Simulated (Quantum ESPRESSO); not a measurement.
# A series of single points on Pb

System: Pb (Im-3m, 1 atom in the cell).
Method: Kohn-Sham DFT of a periodic cell, r2SCAN, SG15 PBE 1.2, no spin polarisation (Quantum ESPRESSO 7.5).

The 7 runs differ only in the geometry, by an even scaling of the cell at fixed fractional positions. The structure derives from a Materials Project entry.

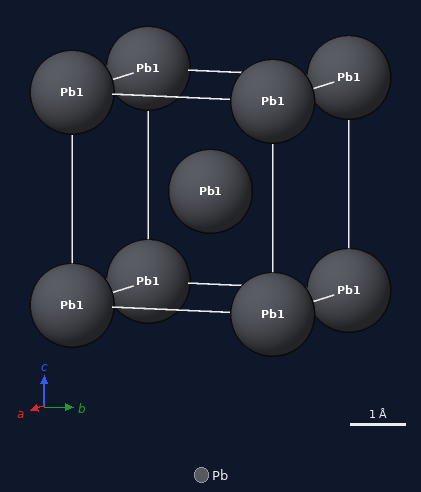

Figure 1. The structure of run 4 (spheres-only view of the cell 2 times as large as that of the calculation, set on its symmetry axes, seen slightly off an axis; atoms are numbered from 1 in the order of the input).

## Input of run 4
```
&CONTROL
  calculation = 'scf'
  prefix = 'pwscf'
  outdir = './tmp'
  pseudo_dir = './pseudo'
  tprnfor = .true.
  tstress = .true.
  disk_io = 'nowf'
/
&SYSTEM
  ibrav = 0
  nat = 1
  ntyp = 1
  ecutwfc = 56
  nbnd = 13
  input_dft = 'r2scan'
  occupations = 'smearing'
  smearing = 'fd'
  degauss = 0.00367493
  nosym = .true.
  nr1 = 32
  nr2 = 32
  nr3 = 32
/
&ELECTRONS
  conv_thr = 1d-08
  electron_maxstep = 120
  mixing_beta = 0.5
/
ATOMIC_SPECIES
Pb   207.2000 Pb_ONCV_PBE-1.2.upf
CELL_PARAMETERS angstrom
  -1.9796595667    1.9796595667    1.9796595667
   1.9796595667   -1.9796595667    1.9796595667
   1.9796595667    1.9796595667   -1.9796595667
ATOMIC_POSITIONS crystal
Pb     0.0000000000    0.0000000000    0.0000000000
K_POINTS automatic
7 7 7 0 0 0
```

Command:
```bash
OMP_NUM_THREADS=1 mpirun -n 2 pw.x -nk 2 -in pw.in > pw.out
```

Lattice vectors (Å) and fractional positions of run 4:
```
  -1.979660    1.979660    1.979660
   1.979660   -1.979660    1.979660
   1.979660    1.979660   -1.979660
Pb  0.000000  0.000000  0.000000
```

Run 5 differs from it as follows:
```diff
-  -1.9796595667    1.9796595667    1.9796595667
-   1.9796595667   -1.9796595667    1.9796595667
-   1.9796595667    1.9796595667   -1.9796595667
+  -1.9927702770    1.9927702770    1.9927702770
+   1.9927702770   -1.9927702770    1.9927702770
+   1.9927702770    1.9927702770   -1.9927702770
```

## Results, with one run withheld

| run | volume per atom (Å³) | free energy per atom, from the lowest run given (meV) | pressure (GPa) |
| --- | --- | --- | --- |
| 1 | 29.172 | 0.00 | 0.48 |
| 2 | 29.792 | 0.30 | −0.64 |
| 3 | 30.413 | 4.65 | −1.61 |
| 4 | 31.034 | 12.52 | −2.46 |
| 5 | 31.654 | ? | ? |
| 6 | 32.275 | 36.97 | −3.81 |
| 7 | 32.896 | 52.72 | −4.33 |

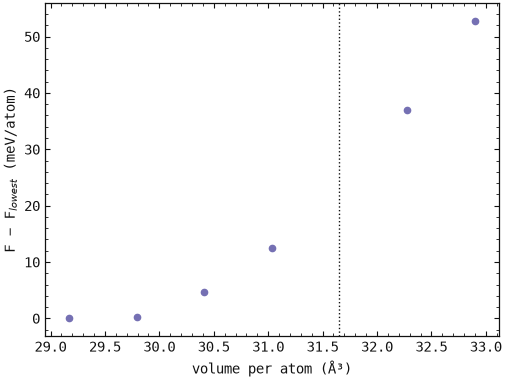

Figure 2. Free energy per atom of the runs given; the dotted line marks run 5.

Fit the runs given and predict run 5.

A cubic polynomial in V^(−2/3) (the Birch–Murnaghan form), fitted to the 6 runs given, misses them by at most 0.01 meV per atom. With x = V^(−2/3) − 0.10159 Å⁻², it reads F = 10.323 − 6408 x + 9.2622e+05 x² + 9.1049e+06 x³ (meV per atom). At run 5 it gives 23.43 meV per atom, and the run itself gives 23.44. The slope of the fit gives a pressure −dF/dV of −3.17 GPa there, and the run prints −3.19 GPa. The fit has its minimum at 29.438 Å³ per atom, where V d²F/dV² gives 54.1 GPa: the bulk modulus at this level, since symmetry fixes the shape and the positions.

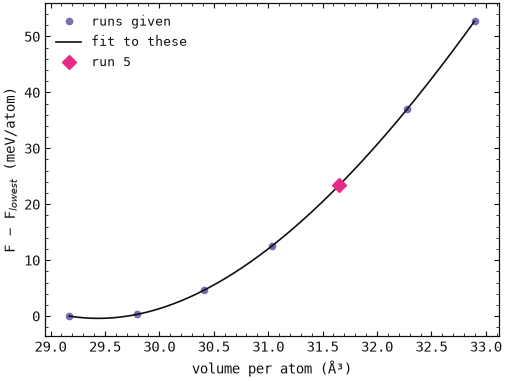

Figure 3. The fit and the withheld run.

## Some lines of the output (run 5)
```
[...]
     unit-cell volume          =     213.6133 (a.u.)^3
     number of k points=   172  Fermi-Dirac smearing, width (Ry)=  0.0037
     total energy              =    -112.18117213 Ry
     total energy              =    -112.24857454 Ry
     total energy              =    -112.25068470 Ry
     total energy              =    -112.25074732 Ry
     total energy              =    -112.25075602 Ry
     total energy              =    -112.25075622 Ry
     total energy              =    -112.25075626 Ry
     the Fermi energy is    11.3745 ev
!    total energy              =    -112.25075626 Ry
     The total energy is F=E-TS. E is the sum of the following terms:
     Computing stress (Cartesian axis) and pressure
          total   stress  (Ry/bohr**3)                   (kbar)     P=      -31.87
```

Notes: Further notes kept with the run: potentials made for another functional. Points of doubt noted for this run: coarse mesh; potentials made for another functional. Spin–orbit coupling is left out, which matters for Pb.

Run times: 7 timed runs behind this (r2SCAN single point) needed 52 to 55 s of wall time each (median 55 s), on 2 MPI ranks of Arm Neoverse V1. The hosts were shared, so the times are rough.
